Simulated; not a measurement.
# Two runs on Zn15CuSe16

System: Zn15CuSe16 (defect cell, 32 atoms in the cell).
Method of run 1: DFT PBE, scalar-relativistic, plane waves, PAW, spin-polarised.

The structure derives from a Materials Project entry. Text and figures count atoms from 1; the logs count them from 0 in places.

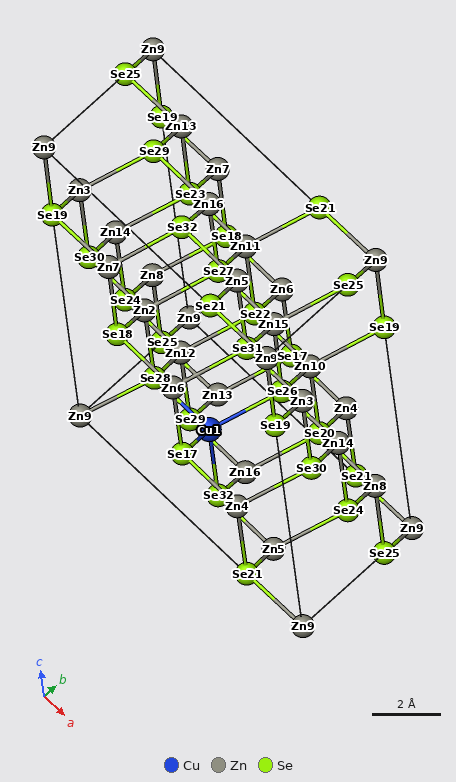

Fig. 1: The starting structure (ball-and-stick view of the cell of the calculation, seen slightly off an axis; atoms are numbered from 1 in the order of the input). Near neighbours in the crystal (not all of them lie inside the picture): Cu has 4 Se at 2.44 Å; Zn has 4 Se at 2.48 to 2.49 Å; Se has 1 Cu at 2.44 Å and 3 Zn at 2.48 Å; Se has 4 Zn at 2.48 to 2.49 Å.

Input file, run 1:
```yaml
crystal:
  lattice:
    - [-5.7317611754, 5.7317611754, -5.7317611754]
    - [5.7317611754, -5.7317611754, -5.7317611754]
    - [-5.7317611754, -5.7317611754, 5.7317611754]
  atoms:
    - { symbol: Cu, position: [0.5, 0.25, 0.25], spin: 3.0 }
    - { symbol: Zn, position: [0.2501969841, 0.25, 0.4981138541] }
    - { symbol: Zn, position: [0.0, 0.25, 0.75] }
    - { symbol: Zn, position: [0.7481138541, 0.0001969841, 0.25] }
    - { symbol: Zn, position: [0.7481138541, 0.25, 0.0001969841] }
    - { symbol: Zn, position: [0.5, 0.0001969841, 0.4981138541] }
    - { symbol: Zn, position: [0.2518861459, 0.0018861459, 0.7520831299] }
    - { symbol: Zn, position: [0.0, 0.75, 0.25] }
    - { symbol: Zn, position: [1.0020831299, 1.0018861459, 1.0018861459] }
    - { symbol: Zn, position: [0.7498030159, 0.7479168701, 0.4998030159] }
    - { symbol: Zn, position: [0.5, 0.75, 0.75] }
    - { symbol: Zn, position: [0.2501969841, 0.4981138541, 0.25] }
    - { symbol: Zn, position: [0.2518861459, 0.7520831299, 0.0018861459] }
    - { symbol: Zn, position: [-0.0020831299, 0.4998030159, 0.4998030159] }
    - { symbol: Zn, position: [0.7498030159, 0.4998030159, 0.7479168701] }
    - { symbol: Zn, position: [0.5, 0.4981138541, 0.0001969841] }
    - { symbol: Se, position: [0.5, 0.0044732663, 0.25] }
    - { symbol: Se, position: [0.2502659416, 0.0002659416, 0.5002317559] }
    - { symbol: Se, position: [3.41857e-05, -0.0002317559, 0.7500341857] }
    - { symbol: Se, position: [0.7497340584, 0.7499658143, 0.25] }
    - { symbol: Se, position: [0.7502317559, 0.0002659416, 0.0002659416] }
    - { symbol: Se, position: [0.5, 0.7499658143, 0.4997340584] }
    - { symbol: Se, position: [0.2497682441, 0.7500341857, 0.7500341857] }
    - { symbol: Se, position: [-3.41857e-05, 0.4997340584, 0.25] }
    - { symbol: Se, position: [3.41857e-05, 0.7500341857, -0.0002317559] }
    - { symbol: Se, position: [0.7455267337, 0.4955267337, 0.4955267337] }
    - { symbol: Se, position: [0.5, 0.4997340584, 0.7499658143] }
    - { symbol: Se, position: [0.2544732663, 0.25, 0.25] }
    - { symbol: Se, position: [0.2502659416, 0.5002317559, 0.0002659416] }
    - { symbol: Se, position: [-3.41857e-05, 0.25, 0.4997340584] }
    - { symbol: Se, position: [0.7497340584, 0.25, 0.7499658143] }
    - { symbol: Se, position: [0.5, 0.25, 0.0044732663] }
  host:
    lattice:
      - [0.0, 2.8658805877, 2.8658805877]
      - [2.8658805877, 0.0, 2.8658805877]
      - [2.8658805877, 2.8658805877, 0.0]
    atoms:
      - { symbol: Zn, position: [0.0, 0.0, 0.0] }
      - { symbol: Se, position: [0.75, 0.75, 0.75] }
basis:
  ecutwfc: 420
  xc_grid: 2
kpoints:
  mp_grid: { grid: [2, 2, 2], shift: [0.5, 0.5, 0.5] }
hamiltonian:
  xc: pbe
scf:
  occupations: { method: gaussian, width: 0.01 }
output:
  forces: true
  stress: false
  eigenvalues: true
  populations: true
  charged_corrections:
    defect_position: [0.5, 0.25, 0.25]
    epsilon: [[10.789, 0.0, 0.0], [0.0, 10.789, 0.0], [0.0, 0.0, 10.789]]
magnetization:
  spin_polarized: true
relax:
  adjacent_minimum: "off"
  f_tol: 0.025
  max_steps: 45
```

Launched with:
```bash
dft run input.yaml --threads 4 --pin off --max-ram 10240MiB --backend cpu --events-out ev --progress --plain --runs-dir out
```

Hardware: 4 threads of Intel Xeon (Sapphire Rapids), 32 GiB of memory available, shared host.

Output, shortened to warnings, some set-up lines, iterations and results (run 1):
```
Basis set: ecut = 420 eV, 14771 PW (Γ), exchange–correlation on 144×144×144 points (8 copies of the dense FFT grid, shifted against one another)
Symmetry: 24 space group operations
k-points: 2 of 8 (time reversal used)
Initial density: superposition of atomic densities (chi_scale 0.1, normalization cell, long waves kept (reshape's long-wave potential 0.12 eV rms))
[...]
SCF iter   1: F=—  HF=-143942.262569 eV  |F-HF|=—  |Δ(HF+E_count)|=         —  Δρ=5.87e-2 (↑5.87e-2 ↓2.92e-2)  dr2=3.08e1  dr2_m=6.32e0  M=1.000 μB ∫|m|=1.463 μB  β_m=0.30  …
SCF iter   2: F=—  HF=-143938.650720 eV  |F-HF|=—  |Δ(HF+E_count)|=    3.61e0  Δρ=5.51e-2 (↑2.95e-2 ↓5.51e-2)  dr2=8.14e0  dr2_m=1.06e1  M=1.000 μB ∫|m|=1.064 μB  β_m=0.30  …
SCF iter   3: F=—  HF=-143937.544780 eV  |F-HF|=—  |Δ(HF+E_count)|=    1.11e0  Δρ=2.87e-2 (↑2.87e-2 ↓1.51e-2)  dr2=4.22e0  dr2_m=2.48e0  M=1.000 μB ∫|m|=1.067 μB  β_m=0.30  …
SCF iter   4: F=—  HF=-143936.745288 eV  |F-HF|=—  |Δ(HF+E_count)|=   7.99e-1  Δρ=2.03e-2 (↑1.85e-2 ↓2.03e-2)  dr2=3.29e-1  dr2_m=2.51e0  M=1.000 μB ∫|m|=1.050 μB  β_m=0.30  …
SCF iter   5: F=—  HF=-143936.887903 eV  |F-HF|=—  |Δ(HF+E_count)|=   1.43e-1  Δρ=1.60e-2 (↑1.33e-2 ↓1.60e-2)  dr2=1.32e-1  dr2_m=1.47e0  M=1.000 μB ∫|m|=1.049 μB  β_m=0.30  …
[... 15 lines ...]
SCF iter   2: F=-143937.026515 eV  HF=-143937.026515 eV  |F-HF|=5.27e-8  |Δ(HF+E_count)|=   2.71e-8  Δρ=1.21e-6 (↑1.21e-6 ↓9.62e-7)  dr2=4.12e-8  dr2_m=2.46e-9  M=1.000 μB …
SCF iter   3: F=—  HF=-143937.026515 eV  |F-HF|=—  |Δ(HF+E_count)|=   6.11e-8  Δρ=3.53e-6 (↑1.11e-6 ↓3.53e-6)  dr2=1.39e-7  dr2_m=1.12e-8  M=1.000 μB ∫|m|=1.043 μB  β_m=0.43  …
SCF iter   4: F=-143937.026515 eV  HF=-143937.026515 eV  |F-HF|=2.79e-9  |Δ(HF+E_count)|=   4.02e-9  Δρ=6.37e-7 (↑2.58e-7 ↓6.37e-7)  dr2=5.31e-9  dr2_m=3.99e-10  M=1.000 μB …
SCF 2 converged in 4 iterations: F = -143937.026515 eV  dr2 = 5.31e-9
relax step   2: F+E_penalty+E_count = -143937.02651503 eV  Δ(F+E_penalty+E_count) = -2.788e-8 eV  max|allowed force component| = 5.069e-3 eV/Å  Δτ_max = 0.0000 Å  (4 SCF …
SCF converged after 4 iterations
Magnetization: 1.0000 μB (228.0000 up, 227.0000 down)
Absolute magnetization: 1.0202 μB (∫|ρ↑−ρ↓|, with the PAW one-centre terms)
Spin contamination: 0.0007 ħ² per cell (⟨S²⟩ above its minimum at these occupations)
Per-site moments (μB) at R_I (Å): [(0.2794668753241837, 1.0054754078652992), (0.0037673086772229527, 1.0220408702767003), (0.001803909589055292, 1.02483664557886), (0.0037673086772232554, 1.0220408702767003), (0.0037673086772230147, 1.0220408702767003), (0.0037673086772233703, 1.0220408702767003), …
Free energy (F): -143937.026515 eV
Harris-Foulkes:  -143937.026515 eV  (|F-HF|=2.79e-9)
Internal energy: -143937.023865 eV  (E = F + TS)
E sigma→0 (E₀):  -143937.025190 eV
Entropy (-TS):   -0.002650 eV (-0.083 meV/atom)
Fermi energy:    6.293772 eV
--- Per-component energies (eV) ---
  E_band       = -6807.051523
  E_kinetic    = 4154.134334
  E_local      = -75126.268461  (includes V_loc(G=0)·N_el)
  E_nonlocal   = 78.600498
  E_hartree    = 34731.559459
  E_xc         = -3806.391337
  E_vxc        = -2454.767288  (∫ρ·V_xc dr)
  E_paw        = -59673.726163  (= ΣΔE_a)
  E_vpaw       = -2921.851825  (= ΣTr[D̂ρ^β])
  E_aug_tail   = -0.014330  (compensation charges beyond the density's cutoff)
  E_ewald      = -44294.917864
  E_smearing   = -0.002650  (= −TS)
  E_closure    = 0.000000  (closes the sum)
  Σ components = -143937.026515   (vs F -143937.026515, Δ=0.00e0)
--- Forces (eV/Å), atoms counted from 1 ---
  atom   1  Cu     0.00000000     0.00000000    -0.00000000
  atom   2  Zn    -0.00028603    -0.00001792     0.00001792
[...]
```

The input of run 2 differs as follows (lines with − go, lines with + come):
```diff
-    - { symbol: Cu, position: [0.5, 0.25, 0.25], spin: 3.0 }
+    - { symbol: Cu, position: [0.5, 0.25, 0.25], spin: 2.0 }
+total_charge: -1
```

What does this change do to the results?

The total energies belong to different systems, so their difference says nothing on which is more stable or more accurate. A gap of 2.22 eV opens on the mesh, where run 1 has none. The net moment of the cell goes from 1.00 to 0.00 μB. A charged cell is computed with a uniform neutralising background, so its energy and pressure depend on the cell and aren't those of a real crystal. The SCF takes 30 iterations over all geometry steps against 21.

Output, shortened to warnings, some set-up lines, iterations and results (run 2):
```
WARN: the starting moments were not kept: the SCF closed with an absolute magnetisation of 3.4e-4 μB, where they sum to 2 μB in size (1 site). That is at most 0.1 of that sum. Measured as dr2_m measures the in/out step, that magnetisation stands 7.8e-9 eV from none, at or under the dr2_threshold of 1.6e-5 eV: it is no larger than a step whose dr2_m would equal this threshold. The system may hold …
Basis set: ecut = 420 eV, 14771 PW (Γ), exchange–correlation on 144×144×144 points (8 copies of the dense FFT grid, shifted against one another)
Symmetry: 24 space group operations
k-points: 2 of 8 (time reversal used)
Initial density: superposition of atomic densities (chi_scale 0.1, normalization cell, long waves kept (reshape's long-wave potential 0.12 eV rms))
[...]
SCF iter   1: F=—  HF=-143935.016957 eV  |F-HF|=—  |Δ(HF+E_count)|=         —  Δρ=4.74e-2 (↑4.74e-2 ↓2.89e-2)  dr2=1.87e1  dr2_m=4.97e0  M=0.000 μB ∫|m|=0.858 μB  β_m=0.30  …
SCF iter   2: F=—  HF=-143932.045432 eV  |F-HF|=—  |Δ(HF+E_count)|=    2.97e0  Δρ=3.46e-2 (↑2.37e-2 ↓3.46e-2)  dr2=5.24e0  dr2_m=4.32e0  M=0.000 μB ∫|m|=0.264 μB  β_m=0.30  …
SCF iter   3: F=—  HF=-143931.067447 eV  |F-HF|=—  |Δ(HF+E_count)|=   9.78e-1  Δρ=2.31e-2 (↑2.31e-2 ↓1.63e-2)  dr2=2.33e0  dr2_m=2.02e0  M=0.000 μB ∫|m|=0.309 μB  β_m=0.30  …
SCF iter   4: F=—  HF=-143930.395708 eV  |F-HF|=—  |Δ(HF+E_count)|=   6.72e-1  Δρ=1.42e-2 (↑1.42e-2 ↓1.31e-2)  dr2=2.58e-1  dr2_m=1.20e0  M=0.000 μB ∫|m|=0.203 μB  β_m=0.30  …
SCF iter   5: F=—  HF=-143930.433401 eV  |F-HF|=—  |Δ(HF+E_count)|=   3.77e-2  Δρ=1.13e-2 (↑8.61e-3 ↓1.13e-2)  dr2=9.16e-2  dr2_m=6.78e-1  M=0.000 μB ∫|m|=0.145 μB  β_m=0.30  …
[... 26 lines ...]
SCF iter   6: F=—  HF=-143930.537389 eV  |F-HF|=—  |Δ(HF+E_count)|=   4.76e-7  Δρ=4.35e-6 (↑4.35e-6 ↓4.35e-6)  dr2=7.19e-7  dr2_m=8.53e-14  M=0.000 μB ∫|m|=0.000 μB  β_m=0.69 …
SCF iter   7: F=—  HF=-143930.537390 eV  |F-HF|=—  |Δ(HF+E_count)|=   3.62e-7  Δρ=2.86e-6 (↑2.85e-6 ↓2.86e-6)  dr2=2.05e-7  dr2_m=1.93e-14  M=0.000 μB ∫|m|=0.000 μB  β_m=0.65 …
SCF iter   8: F=-143930.537390 eV  HF=-143930.537390 eV  |F-HF|=2.82e-8  |Δ(HF+E_count)|=   4.76e-8  Δρ=1.02e-6 (↑1.02e-6 ↓1.02e-6)  dr2=3.69e-8  dr2_m=3.14e-15  M=0.000 μB …
SCF 3 converged in 8 iterations: F = -143930.537390 eV  dr2 = 3.69e-8
relax step   3: F+E_penalty+E_count = -143930.53738986 eV  Δ(F+E_penalty+E_count) = -2.729e-3 eV  max|allowed force component| = 8.975e-3 eV/Å  Δτ_max = 0.0079 Å  (8 SCF …
SCF converged after 8 iterations
Magnetization: 0.0000 μB (228.0000 up, 228.0000 down)
Absolute magnetization: 0.0000 μB (∫|ρ↑−ρ↓|, with the PAW one-centre terms)
Spin contamination: 0.0000 ħ² per cell (⟨S²⟩ above its minimum at these occupations)
Per-site moments (μB) at R_I (Å): [(-1.912012383539009e-9, 1.0044652640619973), (1.0987461304967663e-9, 1.0118310843383398), (2.721654815482498e-11, 1.0243613582354674), (1.098746078008169e-9, 1.01183108433834), (1.0987460936855805e-9, 1.0118310843383398), (1.0987460719802818e-9, …
Free energy (F): -143930.537390 eV
Harris-Foulkes:  -143930.537390 eV  (|F-HF|=2.82e-8)
Internal energy: -143930.537390 eV  (E = F + TS)
E sigma→0 (E₀):  -143930.537390 eV
Fermi energy:    7.852702 eV
--- Per-component energies (eV) ---
  E_band       = -6774.630904
  E_kinetic    = 4168.713444
  E_local      = -75193.164268  (includes V_loc(G=0)·N_el)
  E_nonlocal   = 85.278671
  E_hartree    = 34781.379034
  E_xc         = -3816.607845
  E_vxc        = -2468.076505  (∫ρ·V_xc dr)
  E_paw        = -59678.461760  (= ΣΔE_a)
  E_vpaw       = -2930.112651  (= ΣTr[D̂ρ^β])
  E_aug_tail   = -0.014350  (compensation charges beyond the density's cutoff)
  E_ewald      = -44277.660316
  E_smearing   = -0.000000  (= −TS)
  E_closure    = 0.000000  (closes the sum)
  E_deformation_potential = -12.101569  (in the stress; not in F)
  Σ components = -143930.537390   (vs F -143930.537390, Δ=0.00e0)
--- Forces (eV/Å), atoms counted from 1 ---
[...]
```

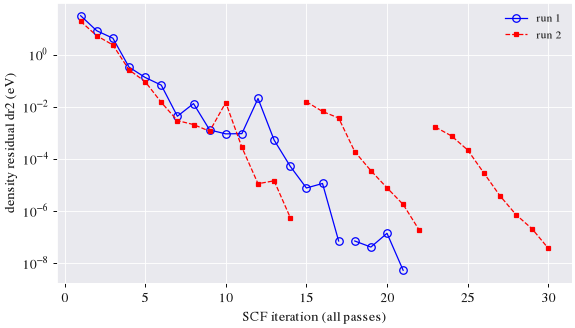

Fig. 2: Convergence of the two runs: density residual dr2 against the SCF iteration. A break in a curve parts two SCF passes. Run 1 takes 21 iterations in all, and run 2 takes 30.

The two runs side by side:

| quantity | run 1 | run 2 |
| --- | --- | --- |
| outcome | converged | converged |
| free energy per atom (eV) | −4498.0321 | −4497.8293 |
| gap on the mesh (eV) | 0.00 | 2.22 |
| net moment of the cell (μB) | 1.00 | 0.00 |
| absolute moment of the cell (μB) | 1.02 | 0.00 |
| largest force (eV/Å) | 0.006 | 0.010 |
| SCF iterations | 21 | 30 |
| irreducible k-points | 2 | 2 |
| wall time (shared host) | 2.1 min | 2.8 min |

For run 2: Warnings: starting moments were lost or changed.
